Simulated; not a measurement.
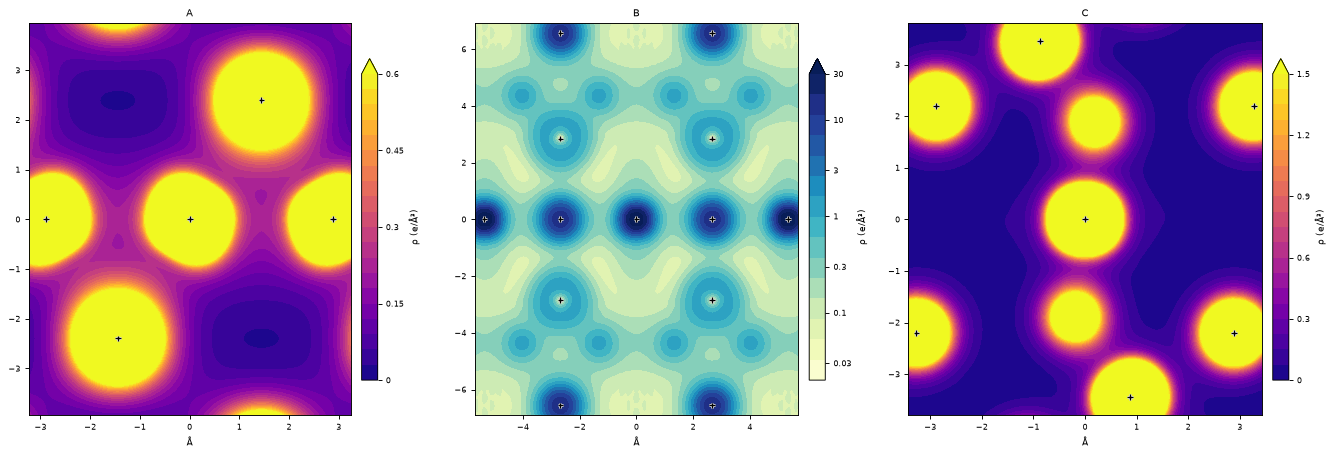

The valence pseudo-density of 3 systems, each on a plane through atoms (crosses mark nuclei in the plane).

These are results of DFT PBE+U, scalar-relativistic, plane waves, PAW, not measurements.

System 1: MnSb, the (110) plane of the conventional cell. Space group P6₃/mmc; computed pressure about −9 GPa in this cell; computed without spin polarisation; Hubbard U of 4 eV on Mn d only.

```
CELL_PARAMETERS angstrom
4.15000 0.00000 0.00000
-2.07500 3.59401 0.00000
0.00000 0.00000 5.78000
ATOMIC_POSITIONS crystal
Mn 0.00000 0.00000 0.00000
Mn 0.00000 0.00000 0.50000
Sb 0.33333 0.66667 0.25000
Sb 0.66667 0.33333 0.75000
```

System 2: Co3Sn2S2, the (100) plane of the conventional cell. Space group R-3m; not relaxed (largest force 0.5 eV/Å); Hubbard U of 1 eV on Co d only; spin-polarised.

```yaml
crystal:
  lattice:
    - [5.35739, 0.00000, 0.00000]
    - [-2.67870, 4.63964, 0.00000]
    - [0.00000, 0.00000, 13.12740]
  atoms:
    - { symbol: Co, position: [0.83333, 0.66667, 0.16667] }
    - { symbol: Co, position: [0.50000, 0.00000, 0.50000] }
    - { symbol: Co, position: [0.16667, 0.33333, 0.83333] }
    - { symbol: Co, position: [0.33333, 0.16667, 0.16667] }
    - { symbol: Co, position: [0.00000, 0.50000, 0.50000] }
    - { symbol: Co, position: [0.66667, 0.83333, 0.83333] }
    - { symbol: Co, position: [0.83333, 0.16667, 0.16667] }
    - { symbol: Co, position: [0.50000, 0.50000, 0.50000] }
    - { symbol: Co, position: [0.16667, 0.83333, 0.83333] }
    - { symbol: Sn, position: [0.33333, 0.66667, 0.16667] }
    - { symbol: Sn, position: [0.00000, 0.00000, 0.50000] }
    - { symbol: Sn, position: [0.66667, 0.33333, 0.83333] }
    - { symbol: Sn, position: [0.00000, 0.00000, 0.00000] }
    - { symbol: Sn, position: [0.66667, 0.33333, 0.33333] }
    - { symbol: Sn, position: [0.33333, 0.66667, 0.66667] }
    - { symbol: S, position: [0.00000, 0.00000, 0.28300] }
    - { symbol: S, position: [0.66667, 0.33333, 0.61633] }
    - { symbol: S, position: [0.33333, 0.66667, 0.94967] }
    - { symbol: S, position: [0.66667, 0.33333, 0.05033] }
    - { symbol: S, position: [0.33333, 0.66667, 0.38367] }
    - { symbol: S, position: [0.00000, 0.00000, 0.71700] }
```

System 3: CuF2, the (11̄0) plane of the conventional cell. Space group P2₁/c; Hubbard U of 7 eV on Cu d only; spin-polarised.

```xyz
12
Lattice="2.7873 0.0000 -4.6420 0.0000 4.6247 0.0000 3.9613 0.0000 4.7077" Properties=species:S:1:pos:R:3 pbc="T T T"
Cu    0.0000    0.0000    0.0000
Cu    3.3743    0.0000    0.0329
Cu    1.3937    2.3123   -2.3210
Cu    1.9806    2.3123    2.3539
F     2.8237    1.3855   -3.2746
F     3.4106    1.3855    1.4003
F     1.9443    3.6978    0.9865
F     5.3186    3.6978    1.0193
F     3.3380    3.2392   -1.3345
F     3.9249    3.2392    3.3403
F     1.4300    0.9268   -0.9536
F     4.8043    0.9268   -0.9208
```

**Which map belongs to which system?**

Panel A is system 1, MnSb: the plane holds Mn and Sb. Mn–Sb (2.80 Å): ρ is about 0.28 e/Å³ halfway, with its minimum of 0.24 e/Å³ about 1.2 Å from Mn. Panel B is system 2, Co3Sn2S2: the plane holds Co, Sn and S. Sn–S (2.85 Å): the density is about 0.25 e/Å³ at the midpoint. Panel C is system 3, CuF2: the plane holds Cu and F.

Wall times: PBE+U single point (2 runs, 4 to 7 atoms), 12 to 72 s each on 4 threads; PBE+U cell relaxation (12 atoms), 3 min on 8 threads. They ran on Arm Neoverse V2. Launch command of the longest: `dft run input.yaml --threads 8 --pin off --max-ram 16384MiB --backend cpu --events-out ev --progress --plain --runs-dir out`. This isn't a like-for-like benchmark. The hosts were shared, and the program was a development build.
